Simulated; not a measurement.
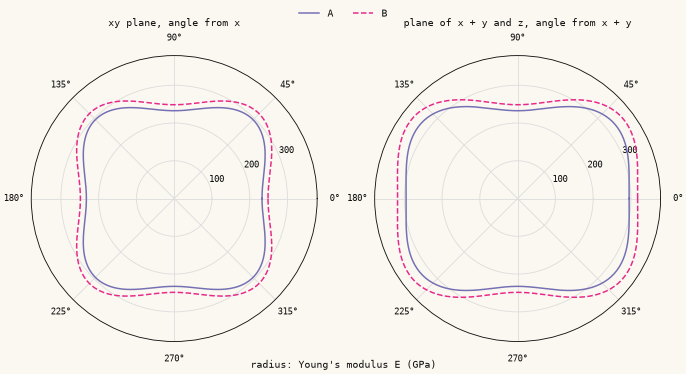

The figure compares two calculations of the directional Young's modulus. The first is for AlRu, space group Pm-3m (No. 221).

Starting cell:
```
CELL_PARAMETERS angstrom
2.99175 0.00000 0.00000
0.00000 2.99175 0.00000
0.00000 0.00000 2.99175
ATOMIC_POSITIONS crystal
Al 0.00000 0.00000 0.00000
Ru 0.50000 0.50000 0.50000
```

Method: elastic stress-strain coefficients at zero temperature from small strains of the given cell, Voigt order xx yy zz yz xz xy, Cartesian axes of the cell vectors; plane waves with PAW datasets, Γ-centred k mesh. Level: PBE, no spin polarisation.

- wave cutoff: 420 eV
- k mesh: 14×14×14
- occupations: Fermi–Dirac
- smearing width: 0.15 eV
- ions: relaxed
- strain amplitude: 0.005

In the second, the cell is compressed by 2.2 % in volume, to 13.09 Å³/atom.

**Which of A and B is the second calculation, and what did the change do?**

B. The bulk modulus rises from 214.6 to 236.1 GPa (+10 %), the shear modulus rises from 111.2 to 119.1 GPa (+7.1 %), the least Young's modulus over all directions rises from 232.5 to 248.4 GPa (+6.8 %) and the largest rises from 324.5 to 350.5 GPa (+8.0 %). The shift of the bulk modulus amounts to a pressure derivative K′ = −d ln K/d ln V of 4.30.

For both, limits of the calculation: metal sensitive to the k mesh.

Two timed runs behind this (PBE elastic-constant; inputs of 2 atoms) took 46 s of wall time each, on one thread of AMD EPYC 7R13 (Zen 3). Launch command: `dft run input.yaml --threads 1 --pin off --max-ram 3072MiB --backend cpu --events-out ev --progress --plain --runs-dir out`. The hosts were shared with other jobs. The program was a development build.
